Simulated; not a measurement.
Here is a crystal structure:

```yaml
crystal:
  lattice:
    - [2.84808, 0.00000, 0.00000]
    - [-1.42404, 2.46651, 0.00000]
    - [0.00000, 0.00000, 5.39911]
  atoms:
    - { symbol: Nb, position: [0.33333, 0.66667, 0.25000] }
    - { symbol: Nb, position: [0.66667, 0.33333, 0.75000] }
    - { symbol: N, position: [0.00000, 0.00000, 0.00000] }
    - { symbol: N, position: [0.00000, 0.00000, 0.50000] }
```

Q: Say what kind of structure these coordinates give.

A: The structure is one of NbN. It is primitive hexagonal, space group P6_3/mmc (No. 194). The arrangement is known as anti-NiAs type. Atoms per cell: 4 (2 Nb, 2 N). Each Nb has six Nb and six N (2.85 Å to Nb, 2.13 Å to N). Around each N lie six Nb in a distorted octahedral arrangement at 2.13 Å. Some metal-metal contacts may not be counted. The bonds build a three-dimensional framework.

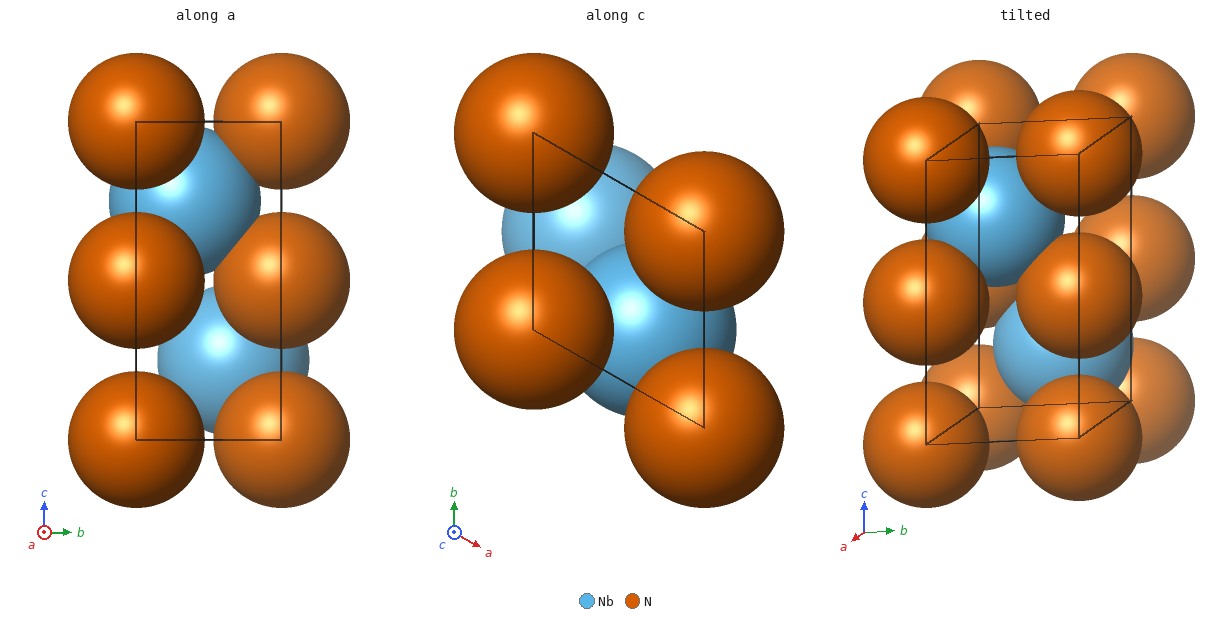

Space-filling representation of a periodic structure, projected along the a axis, along the c axis and slightly off an axis. Lines trace the edges of the conventional unit cell. Colours: niobium blue, nitrogen orange.

Provenance: a structure as deposited in the Crystallography Open Database. The cell was then strained or its atoms displaced on purpose. It was the input of a calculation with the program.

At this level of theory the cell isn't at rest (compressed, at 40 GPa), so its distances can differ from those at equilibrium, the more so the softer the solid.

Timing: the PBEsol single point behind this (4 atoms in its input) took 6.3 s on one thread (processor not recorded). The program was a development build.
